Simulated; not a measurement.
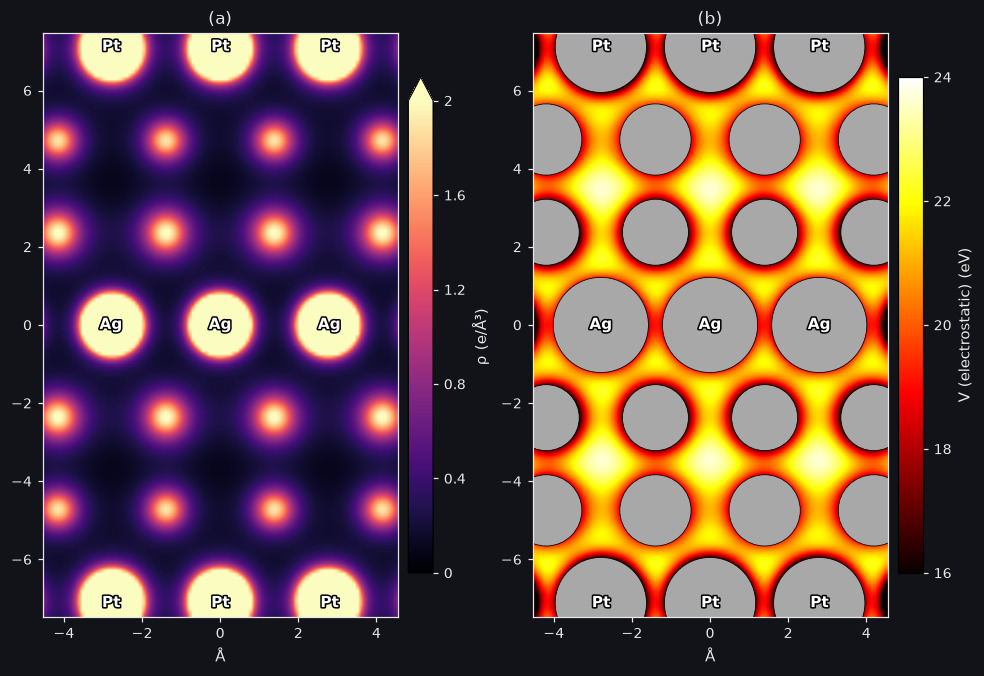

The picture shows: AgPt. (a) valence electron density; (b) electrostatic potential (local pseudopotential plus Hartree) felt by an electron on the (100) plane of the conventional cell. Grey discs cover the atomic cores in the potential map.

Space group R-3m; a structure from a database of computed crystals, not necessarily the ambient phase; computed pressure about 4 GPa in this cell; spin-polarised.

Level of theory: DFT, PBE, PAW with the program's default frozen-core files, scalar-relativistic.

**Describe what can be read from this map.**

The plane passes through Ag and Pt nuclei.
Atoms just off the plane (Ag, 0.8 Å away and Pt, 0.8 Å away) can leave unmarked features too.
Ag–Ag (2.80 Å): ρ at the midpoint is about 0.24 e/Å³.
Pt–Pt (2.80 Å): ρ is about 0.36 e/Å³ halfway.
Between the atoms the lowest density in this plane is 0.11 e/Å³.
Outside the cores the potential energy rises away from the atoms and is highest about 2.0 Å from the nearest atoms; its zero is arbitrary.

**Does the calculation make it a metal, or give it a gap?**

It is gapless in this calculation (a metal or semimetal).

Run time: the run behind this (2 atoms in its input) took 36 s (wall time) on one thread of Arm Neoverse N1, with a peak memory of 0.51 GiB. The command was `dft run input.yaml --threads 1 --pin off --max-ram 3072MiB --backend cpu --events-out ev --progress --plain --runs-dir out`. The host was shared with other jobs. The program was a development build.
